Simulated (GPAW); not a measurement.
# ZnO (Fm-3m) in GPAW: reference runs

How does ZnO come out in PBE? The cell is run as given.

Everything below comes from runs of GPAW 26.7.0. Logs are shortened: lines on timing, memory, paths and dates and some standing lists are left out, and cuts for length are marked. The log counts tension as positive stress, the text compression.

## (1) The structure

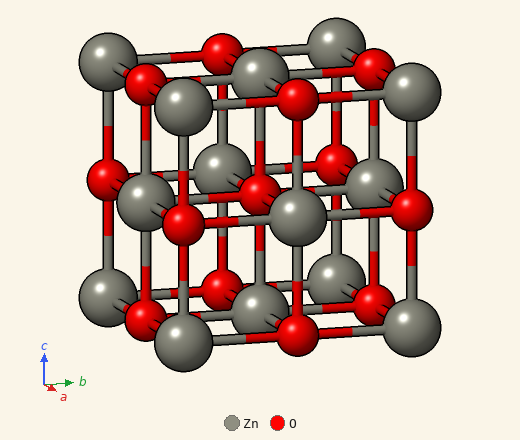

The structure, seen slightly off an axis (zinc grey, oxygen red).

Measurements of this composition are mostly on another form, of space group No. 186.

## (2) Single point, PBE

File run.py:

```python
from ase import Atoms
from ase.dft.bandgap import bandgap
from ase.io import write
from ase.units import Bohr, GPa
from gpaw import GPAW, PW
from gpaw.elf import elf_from_dft_calculation

atoms = Atoms(['Zn', 'O'],
              cell=[[0.0, 2.169442, 2.169442],
                    [2.169442, 0.0, 2.169442],
                    [2.169442, 2.169442, 0.0]],
              scaled_positions=[[0.0, 0.0, 0.0],
                                [0.5, 0.5, 0.5]],
              pbc=True)

calc = GPAW(mode=PW(800),
            xc='PBE',
            kpts={'size': (11, 11, 11), 'gamma': True},
            occupations={'name': 'fermi-dirac', 'width': 0.05},
            nbands=18,
            convergence={'density': 1e-05, 'energy': 1e-05},
            maxiter=150,
            txt='gpaw.txt')
atoms.calc = calc
energy = atoms.get_potential_energy()
forces = atoms.get_forces()
stress = atoms.get_stress()
calc.write('gs.gpw')
write('result.traj', atoms)
print(f'Energy: {energy:.6f} eV')
print('Forces (eV/A):')
print(forces.round(4))
print('Stress (GPa):', (stress / GPa).round(3))
print('Fermi level:', round(calc.get_fermi_level(), 4), 'eV')
print(f'Gap: {bandgap(calc)[0]:.4f} eV, direct: {bandgap(calc, direct=True)[0]:.4f} eV')

# fields on the real-space grid
write('density.cube', atoms, data=calc.get_pseudo_density() * Bohr**3)
write('potential.cube', atoms, data=calc.get_electrostatic_potential())
write('elf.cube', atoms, data=elf_from_dft_calculation(calc).data)
```

Potentials or basis: GPAW PAW data sets (gpaw-data 1.2.1), pw.

Command:

```bash
OMP_NUM_THREADS=1 python run.py
```

gpaw.txt:

```text
__  _  _
 | _ |_)|_||  |
 |__||  | ||/\| - 26.7.0

Input parameters:
  mode=PW(ecut=800.0),
  convergence={'density': 1e-05, 'energy': 1e-05},
  kpts=MonkhorstPack(size=(11, 11, 11), gamma=True),
  maxiter=150,
  nbands=18,
  occupations=Occupations(name='fermi-dirac', width=0.05),
  xc=XC(name='PBE')

Diagonalizing LCAO Hamiltonian
Converting LCAO to pw mode

              O

       Zn

Atoms  # Å, Bohr magnetons
|   | symbol |        x |        y |        z |    initial magnetic moments |
|---|--------|----------|----------|----------|-----------------------------|
| 0 |     Zn | 0.000000 | 0.000000 | 0.000000 | ( 0.0000,  0.0000,  0.0000) |
| 1 |      O | 2.169442 | 2.169442 | 2.169442 | ( 0.0000,  0.0000,  0.0000) |

Unit cell  # Å
| periodic |        x |        y |        z |  lengths |    angles |
|----------|----------|----------|----------|----------|-----------|
|      yes | 0.000000 | 2.169442 | 2.169442 | 3.068054 | 60.000000 |
|      yes | 2.169442 | 0.000000 | 2.169442 | 3.068054 | 60.000000 |
|      yes | 2.169442 | 2.169442 | 0.000000 | 3.068054 | 60.000000 |

Number of symmetries: 48
Symmetry operations  # r_c * U_cc + t_c -> r_c
|    | kind |            matrix            |
|----|------|------------------------------|
|  0 |  σ   |  1, 0, 0,  1, 0,-1,  1,-1, 0 |
|  1 |  C2  |  1, 0, 0,  1,-1, 0,  1, 0,-1 |
|  2 |  E   |  1, 0, 0,  0, 1, 0,  0, 0, 1 |
|  3 |  σ   |  1, 0, 0,  0, 0, 1,  0, 1, 0 |
|  4 |  C4  |  1, 0,-1,  1, 0, 0,  1,-1, 0 |
|  5 |  S6  |  1, 0,-1,  1,-1, 0,  1, 0, 0 |
|  6 |  σ   |  1, 0,-1,  0, 1,-1,  0, 0,-1 |
|  7 |  C3  |  1, 0,-1,  0, 0,-1,  0, 1,-1 |
|  8 |  S6  |  1,-1, 0,  1, 0, 0,  1, 0,-1 |
|  9 |  C4  |  1,-1, 0,  1, 0,-1,  1, 0, 0 |
| 10 |  C3  |  1,-1, 0,  0,-1, 1,  0,-1, 0 |
| 11 |  σ   |  1,-1, 0,  0,-1, 0,  0,-1, 1 |
| 12 |  σ   |  0, 1, 0,  1, 0, 0,  0, 0, 1 |
| 13 |  C4  |  0, 1, 0,  0, 1,-1, -1, 1, 0 |
| 14 |  C3  |  0, 1, 0,  0, 0, 1,  1, 0, 0 |
| 15 |  S6  |  0, 1, 0, -1, 1, 0,  0, 1,-1 |
| 16 |  C2  |  0, 1,-1,  1, 0,-1,  0, 0,-1 |
| 17 |  σ   |  0, 1,-1,  0, 1, 0, -1, 1, 0 |
| 18 |  S4  |  0, 1,-1,  0, 0,-1,  1, 0,-1 |
| 19 |  C4  |  0, 1,-1, -1, 1, 0,  0, 1, 0 |
| 20 |  C3  |  0, 0, 1,  1, 0, 0,  0, 1, 0 |
| 21 |  σ   |  0, 0, 1,  0, 1, 0,  1, 0, 0 |
| 22 |  S6  |  0, 0, 1,  0,-1, 1, -1, 0, 1 |
| 23 |  C4  |  0, 0, 1, -1, 0, 1,  0,-1, 1 |
| 24 |  S4  |  0, 0,-1,  1, 0,-1,  0, 1,-1 |
| 25 |  C3  |  0, 0,-1,  0, 1,-1,  1, 0,-1 |
| 26 |  C2  |  0, 0,-1,  0,-1, 0, -1, 0, 0 |
| 27 |  S6  |  0, 0,-1, -1, 0, 0,  0,-1, 0 |
| 28 |  S4  |  0,-1, 1,  1,-1, 0,  0,-1, 0 |
| 29 |  C4  |  0,-1, 1,  0, 0, 1, -1, 0, 1 |
| 30 |  C2  |  0,-1, 1,  0,-1, 0,  1,-1, 0 |
| 31 |  σ   |  0,-1, 1, -1, 0, 1,  0, 0, 1 |
| 32 |  C3  |  0,-1, 0,  1,-1, 0,  0,-1, 1 |
| 33 |  S6  |  0,-1, 0,  0, 0,-1, -1, 0, 0 |
| 34 |  S4  |  0,-1, 0,  0,-1, 1,  1,-1, 0 |
| 35 |  C2  |  0,-1, 0, -1, 0, 0,  0, 0,-1 |
| 36 |  C2  | -1, 1, 0,  0, 1, 0,  0, 1,-1 |
| 37 |  S6  | -1, 1, 0,  0, 1,-1,  0, 1, 0 |
| 38 |  S4  | -1, 1, 0, -1, 0, 1, -1, 0, 0 |
| 39 |  C3  | -1, 1, 0, -1, 0, 0, -1, 0, 1 |
| 40 |  S6  | -1, 0, 1,  0, 0, 1,  0,-1, 1 |
| 41 |  C2  | -1, 0, 1,  0,-1, 1,  0, 0, 1 |
| 42 |  C3  | -1, 0, 1, -1, 1, 0, -1, 0, 0 |
| 43 |  S4  | -1, 0, 1, -1, 0, 0, -1, 1, 0 |
| 44 |  C2  | -1, 0, 0,  0, 0,-1,  0,-1, 0 |
| 45 |  i   | -1, 0, 0,  0,-1, 0,  0, 0,-1 |
| 46 |  σ   | -1, 0, 0, -1, 1, 0, -1, 0, 1 |
| 47 |  C2  | -1, 0, 0, -1, 0, 1, -1, 1, 0 |

BZ-sampling:
  Number of BZ points: 1331
  Number of IBZ points: 56

  Monkhorst-Pack size: [11, 11, 11]
  Monkhorst-Pack shift: [0, 0, 0]

K-points  # in reciprocal-cell coordinates
|     |                                coordinates |     weight |
|-----|--------------------------------------------|------------|
|   0 | (  0.00000000,   0.00000000,   0.00000000) | 0.00075131 |
|   1 | (  0.09090909,   0.09090909,   0.00000000) | 0.00450789 |
|   2 | (  0.09090909,   0.09090909,   0.09090909) | 0.00601052 |
|   3 | (  0.18181818,   0.09090909,   0.09090909) | 0.00901578 |
|   4 | (  0.18181818,   0.18181818,   0.00000000) | 0.00450789 |
|   5 | (  0.18181818,   0.18181818,   0.09090909) | 0.01803156 |
|   6 | (  0.18181818,   0.18181818,   0.18181818) | 0.00601052 |
|   7 | (  0.27272727,   0.18181818,   0.09090909) | 0.01803156 |
|   8 | (  0.27272727,   0.18181818,   0.18181818) | 0.01803156 |
|   9 | (  0.27272727,   0.27272727,   0.00000000) | 0.00450789 |
| ... |                                            |            |
|  55 | (  0.45454545,   0.45454545,   0.45454545) | 0.00601052 |

Plane wave coefficients: 1067
Cutoff: 800.0 eV

Spin-components: 1 (collinear spins)
Bands:           18
Projectors:      11
Spin-degeneracy: 2
Datatype:        complex128

Density:
  Valence electrons: 18.0
  Components: 1
  Grid points: [21 21 21]
  Charge: 0.0  # |e|

Potential:
  Grid points: [21 21 21]

species:
  Zn:
    name:    Zinc
    Z:       30.0
    valence: 12
    core:    18
    charge:  0.0  # [|e|]
    compensation charges:
      type: gauss
      rc: 0.37  # [Å]
      lmax: 2
    cutoffs:
      filter: 2.14  # [Å]
      core: 2.28  # [Å]
    projectors
    | kind |    occ | energy [eV] | rcut [Å] |
    |------|--------|-------------|----------|
    |   4s |  2.000 |      -5.977 |    1.286 |
    |   4p |  0.000 |      -1.117 |    1.270 |
    |   3d | 10.000 |     -10.142 |    1.180 |
    |    s |        |      21.234 |    1.286 |
    |    p |        |      26.095 |    1.270 |
    |    d |        |      17.070 |    1.180 |

    Using partial waves for Zn as LCAO basis

  O:
    name:    Oxygen
    Z:       8.0
    valence: 6
    core:    2
    charge:  0.0  # [|e|]
    compensation charges:
      type: gauss
      rc: 0.21  # [Å]
      lmax: 2
    cutoffs:
      filter: 1.17  # [Å]
      core: 0.83  # [Å]
    projectors
    | kind |    occ | energy [eV] | rcut [Å] |
    |------|--------|-------------|----------|
    |   2s |  2.000 |     -23.961 |    0.688 |
    |   2p |  4.000 |      -9.029 |    0.598 |
    |    s |        |       3.251 |    0.688 |
    |    p |        |      18.182 |    0.598 |
    |    d |        |       0.000 |    0.619 |

    Using partial waves for O as LCAO basis

Reference energy: -50902.178954  # eV

eigensolver:
  PPCG
  Converge bands: occupied
  niter=2

density mixing:
  MSR1-Mixer
  Pratt-step length: 0.05
  Maximum mixing coefficient: 0.75
  Old densities: 10
  SVD Regularization: 0.005
  Good broyden scale: 1.0
  Trust region scale: 1.0
  Backstep threshold: 4.0
  History deletion threshold: 6.0
  Fourier metric: weight=20.0, sigma=0.015

occupation numbers:
  Fermi-Dirac:
    width: 0.0500  # eV

poisson solver:
  ecut: 6400.0  # eV

xc functional:
  name: PBE with 2 nearest neighbor stencil

convergence criteria:
- Maximum integral of absolute [dens]ity change: 1e-05 electrons / valence electron
- Maximum [total energy] change in last 3 cyles: 1e-05 eV / valence electron
- Maximum integral of absolute [eigenst]ate change: 4e-08 eV^2 / valence electron
maximum number of iterations: 150

SCF iterations
|iter     | |      energy | eigst |  dens |
|---------|-|-------------|-------|-------|
|iter:   1| |  -10.402870 | +0.26 |       |
|iter:   2| |   -9.986142 | -1.96 | -1.00 |
|iter:   3| |   -8.971066 | -0.99 | -1.05 |
|iter:   4| |   -8.967258 | -3.24 | -1.60 |
|iter:   5| |   -8.968306 | -2.61 | -1.87 |
|iter:   6| |   -8.968399 | -4.71 | -2.88 |
|iter:   7| |   -8.968446c| -5.24 | -3.34 |
|iter:   8| |   -8.968451c| -6.03 | -3.79 |
|iter:   9| |   -8.968451c| -7.45c| -4.94 |
|iter:  10| |   -8.968451c| -8.10c| -5.27c|

Converged in 10 steps
Energy contributions relative to reference atoms: (reference = -50902.178954)

Energy contributions:
  Kinetic:          20.652313
  Coulomb:         -17.741007
  Zero:              0.209306
  External:          0.000000
  Xc:              -12.089061
  Entropy:          -0.000006
  Spinorbit:         0.000000
  ----------------------------
  Free energy:      -8.968454
  Extrapolated:     -8.968451

dipole moment: (-7.973466, -7.973466, -7.973466)  # |e|*Ang

Fermi level: 5.938
Eigenvalues  # (at kpt = [0.000, 0.000, 0.000])
| band index |      eig [eV] | occ [0-2] |
|------------|---------------|-----------|
|          0 |       -12.708 |     2.000 |
|          1 |         0.708 |     2.000 |
|          2 |         0.708 |     2.000 |
|          3 |         0.708 |     2.000 |
|          4 |         0.897 |     2.000 |
|          5 |         0.897 |     2.000 |
|          6 |         4.255 |     2.000 |
|          7 |         4.255 |     2.000 |
|          8 |         4.255 |     2.000 |
|          9 |         6.210 |     0.009 |
|         10 |        23.131 |     0.000 |
|         11 |        23.131 |     0.000 |
|         12 |        23.131 |     0.000 |
|         13 |        23.540 |     0.000 |
|         14 |        24.330 |     0.000 |
|         15 |        24.330 |     0.000 |
|         16 |        24.330 |     0.000 |
|         17 |        29.580 |     0.000 |

Gap: 0.750 eV
Transition (v -> c):
  (s=0, k=55, n=8, [0.45, 0.45, 0.45]) -> (s=0, k=0, n=9, [0.00, 0.00, 0.00])
Direct/indirect transitions are different
Direct gap: 1.955 eV
Transition at: (s=0, k=0, n=8, [0.00, 0.00, 0.00])

Forces  # eV/Ang
|       x |       y |       z |
|---------|---------|---------|
| 0.00000 | 0.00000 | 0.00000 |  # Zn   0
| 0.00000 | 0.00000 | 0.00000 |  # O    1

Stress tensor  # eV/Ang^3
|         x |         y |         z |
|-----------|-----------|-----------|
|  0.009149 | -0.000000 | -0.000000 |
| -0.000000 |  0.009149 |  0.000000 |
| -0.000000 |  0.000000 |  0.009149 |

# Writing to gs.gpw (mode='')
```

Run time: 23 s. Hardware: 1 thread of Intel Xeon Platinum 8488C (Sapphire Rapids), shared host; peak memory 0.16 GiB.

What came out:

```
Free energy            : -8.9685 eV
Pressure               : -1.5 GPa
Band gap on the k mesh : 0.75 eV, indirect (least direct gap 1.95 eV)
```

Levels at points of the mesh, in eV from the valence-band top:
| k point | band 5 | band 6 | band 7 | band 8 | band 9 | band 10 | band 11 | band 12 | band 13 | band 14 |
| --- | --- | --- | --- | --- | --- | --- | --- | --- | --- | --- |
| (0.00, 0.00, 0.00) | -4.56 | -4.56 | -1.21 | -1.21 | -1.21 | 0.75 | 17.67 | 17.67 | 17.67 | 18.08 |

Axes a, b and c in the maps are those of the conventional cell.

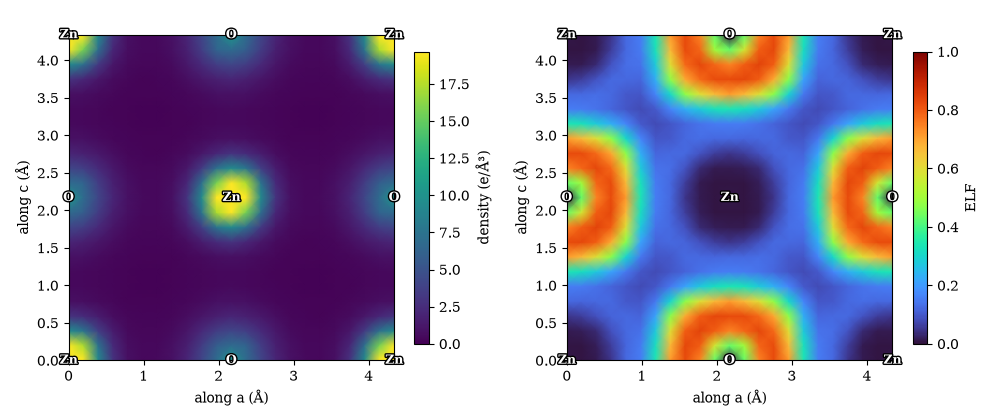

Density (left) and ELF (right) in the ac plane at y = 0.000 (fractional), which holds Zn and O. Only atoms in the plane are labelled; the density scale stops at 19.68 e/Å³. Both are smooth PAW fields of the valence electrons: close to the nuclei they are not physical.

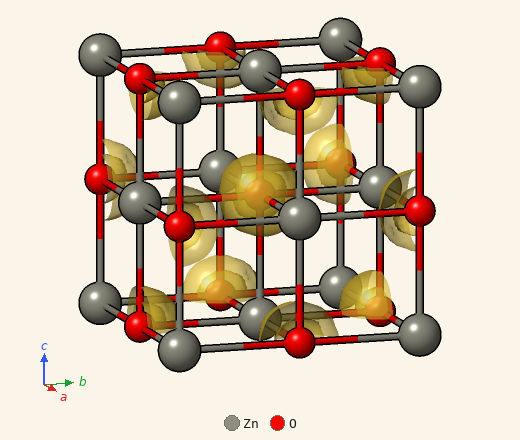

Surface of ELF = 0.78, just under the lower of the main maxima, in one cell; it is cut at the cell's faces.

Maxima of ELF: 0.84 in the shell around O, 0.6 Å from O.

Caveat: an odd mesh through Γ misses points on the zone boundary, where band edges often lie.
